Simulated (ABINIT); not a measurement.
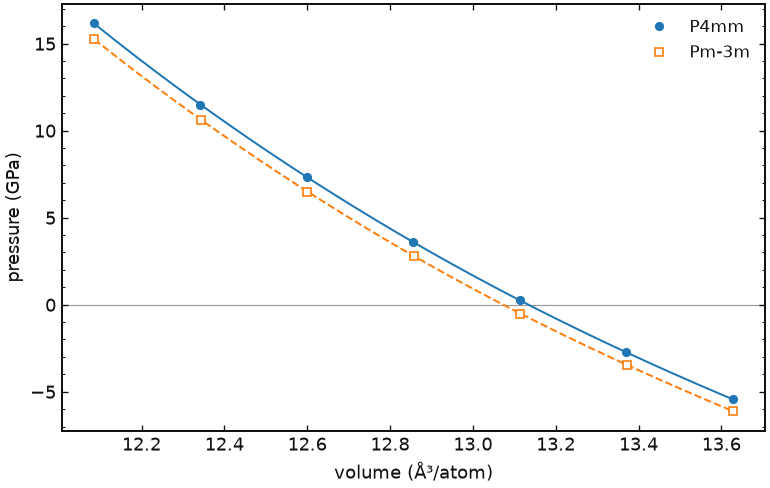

Figure. Pressure against volume, with one curve for each structure, for BaTiO₃.

The fitted equilibrium volumes, smallest first, are Pm-3m 13.086, P4mm 13.146 Å³/atom. The fitted bulk moduli, smallest first, are P4mm 159.6, Pm-3m 161.1 GPa. For P4mm, the pressure falls from 16.16 GPa at volume 12.08 Å³/atom to −5.44 GPa at 13.63 Å³/atom, and changes sign near 13.13 Å³/atom. For Pm-3m, the pressure falls from 15.24 GPa at volume 12.09 Å³/atom to −6.13 GPa at 13.63 Å³/atom, and changes sign near 13.08 Å³/atom.

How it was computed, with ABINIT 10.8.3: plane-wave DFT, no spin polarisation; energies at scaled volumes of the given cell, shape and fractions fixed, counted from the fit's minimum, third-order Birch-Murnaghan fit. Level: PBE.

k mesh 7×7×7; occupations Fermi–Dirac; smearing width 0.05 eV; potentials JTH PAW PBE v2.0; wave cutoff 625.9 eV.

Caveats: jth ba apart from other sets; pressures at fixed basis lie under the slope of the energies; shape and atomic fractions are frozen while scaling, which makes layered, chain and framework solids too stiff.

Cost: of two timed runs behind this (PBE equation of state; inputs of 5 atoms), the shorter needed 3.8 min of wall time and the longer 14 min, on one thread of Intel Xeon 6975P-C (Granite Rapids) or Intel Xeon Platinum 8259CL (Skylake/Cascade Lake). Launch command: `abinit run.abi > log 2>&1`. The hosts were shared with other jobs, which can slow a run.
